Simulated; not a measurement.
# Sn (Immm): relaxation of cell and atoms with r2SCAN

Aim: the relaxation of cell and atoms of Sn with r2SCAN.

Program: an electronic-structure code. These are calculated values, not measurements. Logs are shortened: lines on timing, memory, paths and dates and some standing lists are left out, and cuts for length are marked.

## (1) The crystal as given

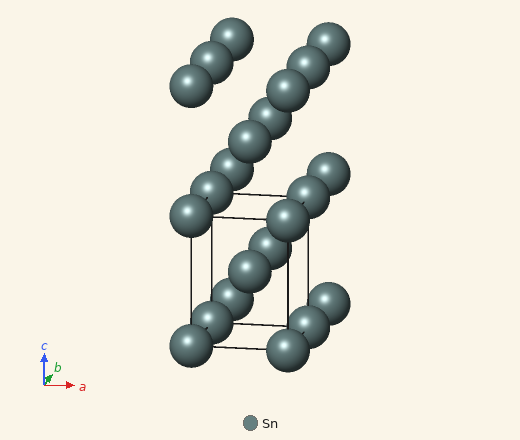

The structure, seen slightly off an axis (tin teal).

This isn't the form of Sn at room conditions, which is tetragonal (white tin).

## (2) Relaxation of cell and atoms, r2SCAN, target pressure 30 GPa, at which the enthalpy is minimised

File input.yaml:

```yaml
crystal:
  lattice:
    - [-1.726539, 1.775547, 2.338342]
    - [1.726539, -1.775547, 2.338342]
    - [1.726539, 1.775547, -2.338342]
  atoms:
    - { symbol: Sn, position: [0.0, 0.0, 0.0] }
hamiltonian:
  xc: r2scan
  pseudopotentials: { kind: paw }
kpoints:
  mp_grid: { grid: [11, 11, 11] }
scf:
  occupations: { method: fermi_dirac, width: 0.05 }
output:
  forces: true
  stress: true
  eigenvalues: true
  write_density: true
  write_potential: true
  elf: true
  volumetric_format: npy
relax:
  f_tol: 0.01
  max_steps: 40
  cell: { stress_tol: 0.05, p_target: 30.0 }
```

Potentials or basis: built-in PAW.

Run with:

```
> dft run input.yaml --threads 2 --pin off --max-ram 5632MiB --backend cpu --events-out ev --progress --plain --runs-dir out
```

Log:

```text
Warning: RAYON_NUM_THREADS=2 ignored (pool sized by the plan → 2); use --threads N
Engine: dft, aarch64-unknown-linux-gnu
Pseudopotentials: kind: paw
Pseudopotential: Sn, paw, valence charge 14, recommended cutoff 500 eV (meta_gga), Sn.paw
Functional definition: r2SCAN
  parameter k0 = 0.174
  parameter k1 = 0.065
  parameter a1 = 4.9479
  exchange = r2scan_x(k0 = k0, k1 = k1, a1 = a1)
  correlation = r2scan_c
Crystal: 1 atoms, lattice volume = 28.673 Å³
Basis set: ecut = 500 eV, 729 PW (Γ), exchange–correlation on 100×100×100 points (64 copies of the dense FFT grid, shifted against one another)
Bands: 11, of which v1, the nominal top of the filled ones, is band 7 counted from 1 (6 counted from 0)
Symmetry: 8 space group operations
Space group: Immm (ITA 71), of the structure as read, at distance tolerance 3.1e-5 Å
k-points: 216 of 1331
Non-local potential: Sn, projectors of the file, l = 0: 2, l = 1: 2, l = 2: 2, l = 3: 2
PAW form: soft (Blöchl's): semilocal exchange-correlation on the pseudo side does not see the compensation charge
PAW frozen core: Sn, regenerated for the run's functional (the file was generated under x = pbe(κ = 0.804, μ = 0.2195149727645171), c = pbe(β = 0.06672455060314922))
PAW one-centre angular grid: Sn, 590 points (default); XC on 249 of its mesh's 2787 points in the sphere
Initial density: superposition of atomic densities (neutral atoms: chi_scale 0, normalization atom), corrected by the library's trained network
Initial wavefunctions: pseudopotential atomic-orbital guess
Functional: x = r2scan, c = r2scan; τ floored in thin density (d = 2e-4 eV/Å³)
SCF iter   1: F=—  HF=-6038.387235 eV  |F-HF|=—  |Δ(HF+E_count)|=         —  Δρ=4.33e-3  dr2=2.72e-3  dr2_τ=1.16e-4  ethr=1.77e-3  ⟨swp⟩=5.2  Hψ=14423  notcnv=0
preconditioner: auto → none  [metal: Δε(μ)=0.055 eV  Ē_g=23.916 eV  σ=0.050 eV  W_gap=0.26  n_scr=8 (ndim 8)  ℏωp=25.9 eV  f_vac=0.000  D(μ)=0.42/eV (n_scr^D=0)  sad-step TF]
SCF iter   2: F=—  HF=-6038.391469 eV  |F-HF|=—  |Δ(HF+E_count)|=   4.23e-3  Δρ=2.32e-3  dr2=9.48e-4  dr2_τ=2.03e-5  ethr=1.94e-5  ⟨swp⟩=3.0  Hψ=6443  notcnv=0  defer=36
SCF iter   3: F=—  HF=-6038.392160 eV  |F-HF|=—  |Δ(HF+E_count)|=   6.92e-4  Δρ=3.78e-4  dr2=3.68e-5  dr2_τ=1.27e-6  ethr=6.77e-6  ⟨swp⟩=2.0  Hψ=3399  notcnv=0  defer=36
SCF iter   4: F=—  HF=-6038.392196 eV  |F-HF|=—  |Δ(HF+E_count)|=   3.56e-5  Δρ=7.99e-5  dr2=1.10e-6  dr2_τ=1.46e-8  ethr=2.63e-7  ⟨swp⟩=2.1  Hψ=3496  notcnv=0  defer=36
iter 5 did not close the SCF: its close was put off for the readings that it lacked (scf_convergence_deferred on its scf_iter line)
SCF iter   5: F=-6038.392197 eV  HF=-6038.392197 eV  |F-HF|=7.65e-8  |Δ(HF+E_count)|=   1.05e-6  Δρ=1.46e-5  dr2=7.27e-8  dr2_τ=6.78e-10  ethr=7.84e-9  ⟨swp⟩=2.0  Hψ=3797  notcnv=0  defer=36
SCF iter   6: F=-6038.392197 eV  HF=-6038.392197 eV  |F-HF|=1.40e-9  |Δ(HF+E_count)|=   9.47e-8  Δρ=1.85e-6  dr2=7.76e-10  dr2_τ=1.42e-11  ethr=5.19e-10  ⟨swp⟩=7.2  Hψ=15056  notcnv=0
SCF 1 converged in 6 iterations: F = -6038.392197 eV  dr2 = 7.76e-10
[... 127 lines left out ...]
SCF iter   2: F=—  HF=-6037.909805 eV  |F-HF|=—  |Δ(HF+E_count)|=   2.20e-6  Δρ=4.29e-5  dr2=4.65e-8  dr2_τ=2.15e-8  ethr=1.18e-9  ⟨swp⟩=2.0  Hψ=3826  notcnv=0
SCF iter   3: F=—  HF=-6037.909805 eV  |F-HF|=—  |Δ(HF+E_count)|=   3.21e-7  Δρ=4.31e-6  dr2=6.06e-10  dr2_τ=2.42e-10  ethr=3.32e-10  ⟨swp⟩=3.0  Hψ=3905  notcnv=0
SCF iter   4: F=—  HF=-6037.909805 eV  |F-HF|=—  |Δ(HF+E_count)|=   4.75e-9  Δρ=7.99e-7  dr2=4.90e-11  dr2_τ=3.37e-12  ethr=4.33e-12  ⟨swp⟩=2.0  Hψ=3893  notcnv=0
SCF iter   5: F=-6037.909805 eV  HF=-6037.909805 eV  |F-HF|=5.46e-12  |Δ(HF+E_count)|=  1.57e-10  Δρ=1.85e-7  dr2=2.74e-12  dr2_τ=2.86e-13  ethr=1.00e-12  ⟨swp⟩=5.9  Hψ=8780  notcnv=0
SCF 13 converged in 5 iterations: F = -6037.909805 eV  dr2 = 2.74e-12
relax step  13: F+E_penalty+E_count = -6037.90980542 eV  Δ(F+E_penalty+E_count) = +1.922e-4 eV  max|allowed force component| = 0.000e0 eV/Å  Δτ_max = 0.0000 Å  P = +30.005 GPa  Ω = 20.325 Å³  stress off target by 3.12e-2 GPa  SCF on the basis re-selected at this cell (its energy is not comparable with the rows above)  (5 SCF iters)
basis re-selected at this cell: Δ(F+E_penalty+E_count) = +1.922e-4 eV, ΔP = +0.005 GPa vs the last step (what re-selecting the basis moved, of the pressure what is left beyond the Pulay correction that the steps carried, after the strain that the cell walked since its last selection, with what the two solves' SCF thresholds leave and, on support functions, any second-order correction that the steps lacked; it is no measure of the basis error at this ecutwfc). The dense FFT grid was sized anew with the basis: this SCF ran on 24×24×24 points, the steps before it on 25×25×25, so part of this shift can come from that change (see relax.cell in the input reference). This SCF's stress stands 3.12e-2 GPa from its target on what of the cell is left free (relax.cell.stress_tol is 5.00e-2 GPa) and its largest allowed force component is 0.00e0 eV/Å (relax.f_tol is 1.00e-2 eV/Å): within both
SCF converged after 5 iterations
Free energy (F): -6037.909805 eV
Harris-Foulkes:  -6037.909805 eV  (|F-HF|=5.46e-12)
Internal energy: -6037.906697 eV  (E = F + TS)
E sigma→0 (E₀):  -6037.908251 eV
Entropy (-TS):   -0.003108 eV (-3.108 meV/atom)
Fermi energy:    15.907441 eV
--- Per-component energies (eV) ---
  E_band       = -25.936383
  E_kinetic    = 190.937236
  E_local      = -614.928127  (includes V_loc(G=0)·N_el)
  E_nonlocal   = -32.651947
  E_hartree    = 447.209381
  E_xc         = -377.352873
  E_vxc        = -108.319842  (∫ρ·V_xc dr)
  E_paw        = -4158.359766  (= ΣΔE_a)
  E_vpaw       = -362.265125  (= ΣTr[D̂ρ^β])
  E_aug_tail   = -0.000000  (compensation charges beyond the density's cutoff)
  E_vtau       = 6.872704  (kinetic-family band-sum trace: ∫τ·v_τ [+ j·A + Jᵃ·Aᵃ] dr)
  E_ewald      = -1493.495921
  E_core_change = 0.735320  (= ΣΔE_core)
  E_smearing   = -0.003108  (= −TS)
  E_closure    = 0.000000  (closes the sum)
  Σ components = -6037.909805   (vs F -6037.909805, Δ=0.00e0)
--- Forces (eV/Å), atoms counted from 1 ---
  atom   1  Sn     0.00000000     0.00000000    -0.00000000
  max |Σ_I F_I| component: 3.08e-33 eV/Å
--- Stress (GPa, compression-positive) ---
       30.021577       0.000000       0.000000
        0.000000      30.025626       0.000000
        0.000000       0.000000      29.968834
  P = ⅓ Tr σ = 30.0053 GPa (300.053 kbar)
--- Band table (eV; the first three rows and the last of 216) ---
  k-point 0: bands = ["-6.8200", "-6.8191", "-6.8190", "-6.6156", "-6.6144", "1.5451", "26.7645", "26.7651", "26.7674", "27.1306", "30.3276"]
  k-point 1: bands = ["-6.8392", "-6.7871", "-6.7863", "-6.6355", "-6.6016", "1.8491", "25.0432", "25.0458", "25.9452", "26.0955", "31.1039"]
  k-point 2: bands = ["-6.8933", "-6.6971", "-6.6967", "-6.6967", "-6.5647", "2.7679", "22.6361", "22.6393", "24.0853", "24.6573", "26.6990"]
  k-point 215: bands = ["-7.0482", "-6.9278", "-6.4541", "-6.4016", "-6.3863", "10.6275", "11.3233", "16.8368", "18.5554", "22.7554", "24.5392"]
--- Relaxed structure (12 steps of the walk, 11 accepted, 1 SCFs on fresh bases) ---
  F+E_penalty+E_count = -6037.90980542 eV   max|allowed force component| = 0.000e0 eV/Å   (the final SCF, on the basis selected at the relaxed cell)
  cell:  # Å, volume = 20.3255 Å³
    - [-1.5313233671446005, 1.5312971252636423, 2.1669753071045856]
    - [1.5313233671446005, -1.5312971252636423, 2.1669753071045856]
    - [1.5313233671446005, 1.5312971252636423, -2.1669753071045856]
  atoms:
    - { symbol: Sn, position: [0.0, 0.0, 0.0] }
```

Run time: 70 s. Hardware: 2 threads of Arm Neoverse V1, shared host; peak memory 0.46 GiB.

What came out:

- Free energy: -6037.9098 eV
- Relaxed volume: 20.33 Å³/atom
- Relaxed cell: a = 3.064 Å, b = 3.064 Å, c = 3.064 Å, α = 120.02°, β = 120.02°, γ = 89.96°
- Space group after relaxing (to 0.05 Å): Fm-3m (No. 225)
- Energy change on relaxing (the enthalpy is what falls): +482.4 meV/atom
- Ionic steps: 12
- Pressure after relaxing: 30.0 GPa
- Band gap on the k mesh: none (metal or under the smearing width)

The path:
```csv
step,energy change (eV),largest force (eV/Å),volume (Å³)
1,0.0000,0.0000,28.67
2,0.0377,0.0000,24.78
3,0.3012,0.0000,21.50
4,0.5614,0.0000,19.95
5,0.4819,0.0000,20.34
6,0.4843,0.0000,20.32
7,0.4813,0.0000,20.33
8,0.4779,0.0000,20.35
9,0.4810,0.0000,20.33
10,0.4821,0.0000,20.33
11,0.4822,0.0000,20.33
12,0.4824,0.0000,20.33
```

Final structure:
```xyz
1
Lattice="-1.5313 1.5313 2.1670 1.5313 -1.5313 2.1670 1.5313 1.5313 -2.1670" Properties=species:S:1:pos:R:3 pbc="T T T"
Sn    0.0000    0.0000    0.0000
```

Levels at points of the mesh, in eV from the Fermi level:
```tsv
k point	band 5	band 6	band 7	band 8	band 9	band 10
(0.00, 0.00, 0.00)	-22.52	-14.36	10.86	10.86	10.86	11.22
```

The maps below are laid out on the conventional cell.

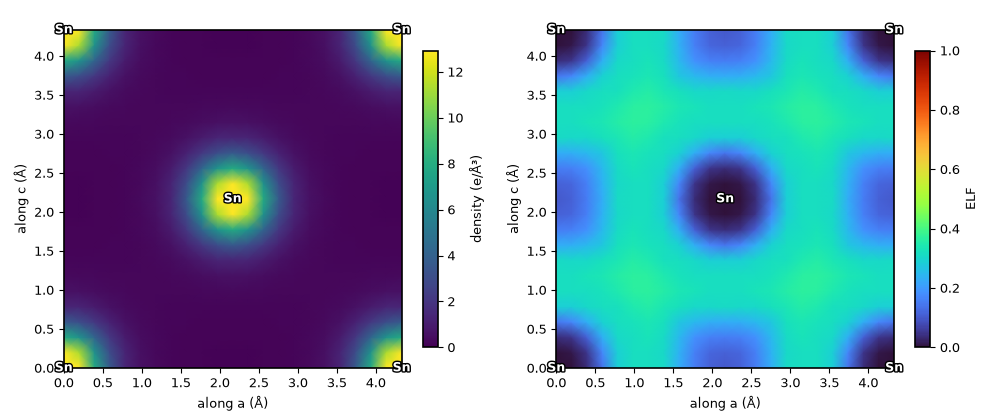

Density (left) and ELF (right) in the ac plane at y = 0.000 (fractional), which holds Sn. Only atoms in the plane are labelled; the density scale stops at 12.93 e/Å³. Both are smooth pseudo-fields of the valence electrons: close to the nuclei they are not physical.

Caveat: the volume moved by over 15 % within the run, which can make the end points rough; the plane-wave basis is chosen anew once the cell has moved, so the energies of steps on either side of that aren't comparable; the PAW data sets come from PBE, with cores solved anew for the run's functional, which leaves a small shift of forces and pressure.
